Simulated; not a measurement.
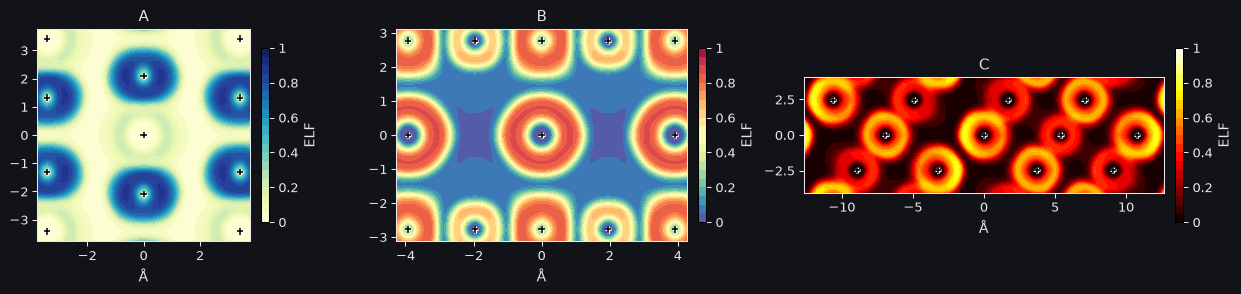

The electron localisation function of 3 systems, each on a plane through atoms (crosses mark nuclei in the plane).

Theory: Kohn-Sham DFT of a periodic cell, PBE0, built-in PAW.

System 1: LaTiO₃, the (011) plane of the conventional cell. Space group Pm-3m.

```xyz
5
Lattice="3.9200 0.0000 0.0000 0.0000 3.9200 0.0000 0.0000 0.0000 3.9200" Properties=species:S:1:pos:R:3 pbc="T T T"
La    0.0000    0.0000    0.0000
Ti    1.9600    1.9600    1.9600
O     1.9600    0.0000    1.9600
O     0.0000    1.9600    1.9600
O     1.9600    1.9600    0.0000
```

System 2: GeSb₄Te₇, the (110) plane of the conventional cell. Space group P-3m1; a cell that goes back to a database of computed crystals (as listed there, or changed since), not necessarily the ambient phase.

```yaml
crystal:
  lattice:
    - [4.28930, 0.00000, 0.00000]
    - [-2.14465, 3.71464, 0.00000]
    - [0.00000, 0.00000, 24.63778]
  atoms:
    - { symbol: Te, position: [0.00000, 0.00000, 0.28102] }
    - { symbol: Te, position: [0.00000, 0.00000, 0.00000] }
    - { symbol: Te, position: [0.33333, 0.66667, 0.56861] }
    - { symbol: Te, position: [0.66667, 0.33333, 0.43139] }
    - { symbol: Te, position: [0.00000, 0.00000, 0.71898] }
    - { symbol: Te, position: [0.66667, 0.33333, 0.15027] }
    - { symbol: Te, position: [0.33333, 0.66667, 0.84973] }
    - { symbol: Sb, position: [0.66667, 0.33333, 0.65025] }
    - { symbol: Sb, position: [0.33333, 0.66667, 0.08110] }
    - { symbol: Sb, position: [0.33333, 0.66667, 0.34975] }
    - { symbol: Sb, position: [0.66667, 0.33333, 0.91890] }
    - { symbol: Ge, position: [0.00000, 0.00000, 0.50000] }
```

System 3: SnO₂, the (100) plane of the conventional cell. Space group Imma; a cell that goes back to a database of computed crystals (as listed there, or changed since), not necessarily the ambient phase; computed pressure about −10 GPa in this cell.

```cif
data_structure
_symmetry_space_group_name_H-M 'P 1'
_symmetry_Int_Tables_number 1
_cell_length_a 6.4978
_cell_length_b 6.8289
_cell_length_c 6.8280
_cell_angle_alpha 90.000
_cell_angle_beta 90.000
_cell_angle_gamma 90.000
_cell_volume 302.98
loop_
_atom_site_label
_atom_site_type_symbol
_atom_site_fract_x
_atom_site_fract_y
_atom_site_fract_z
_atom_site_occupancy
Sn1 Sn 0.75000 0.25000 0.25000 1
Sn2 Sn 0.25000 0.75000 0.75000 1
Sn3 Sn 0.25000 0.25000 0.25000 1
Sn4 Sn 0.75000 0.75000 0.75000 1
Sn5 Sn 0.00000 0.25000 0.75360 1
Sn6 Sn 0.50000 0.75000 0.25360 1
Sn7 Sn 0.00000 0.75000 0.24640 1
Sn8 Sn 0.50000 0.25000 0.74640 1
O1 O 0.24728 0.25000 0.55650 1
O2 O 0.74728 0.75000 0.05650 1
O3 O 0.25272 0.75000 0.05650 1
O4 O 0.75272 0.25000 0.55650 1
O5 O 0.00000 0.05649 0.24594 1
O6 O 0.50000 0.55649 0.74594 1
O7 O 0.00000 0.44350 0.24594 1
O8 O 0.50000 0.94350 0.74594 1
O9 O 0.50000 0.05650 0.25406 1
O10 O 0.00000 0.55649 0.75406 1
O11 O 0.24728 0.75000 0.44350 1
O12 O 0.74728 0.25000 0.94350 1
O13 O 0.50000 0.44351 0.25406 1
O14 O 0.00000 0.94350 0.75406 1
O15 O 0.25272 0.25000 0.94350 1
O16 O 0.75272 0.75000 0.44350 1
```

**Match each panel to its system.**

Panel A is system 3, SnO₂: the plane holds Sn and O. Sn–O (2.09 Å): the ELF peaks at about 0.85 in the valence shell of O, 0.6 Å from its nucleus, and is about 0.25 at the midpoint: no localised pair shows between them. Panel B is system 1, LaTiO₃: the plane holds La, Ti and O. Ti–O (1.96 Å): the ELF peaks at about 0.85 in the valence shell of O, 0.6 Å from its nucleus, and is about 0.15 at the midpoint: no shared electron pair shows on this line. Panel C is system 2, GeSb₄Te₇: the plane holds Te, Sb and Ge. Ge–Te (3.00 Å): the ELF peaks at about 0.65 in the valence shell of Te, 1.3 Å from its nucleus, and is about 0.55 at the midpoint.

Timing: 3 timed runs behind this (PBE0 single point; inputs of 5 to 12 atoms) took 63 s to 2.6 min of wall time each, on one NVIDIA H100 GPU, with 2 threads of AMD EPYC 7R13 (Zen 3). The hosts were shared with other jobs. The program was a development build.
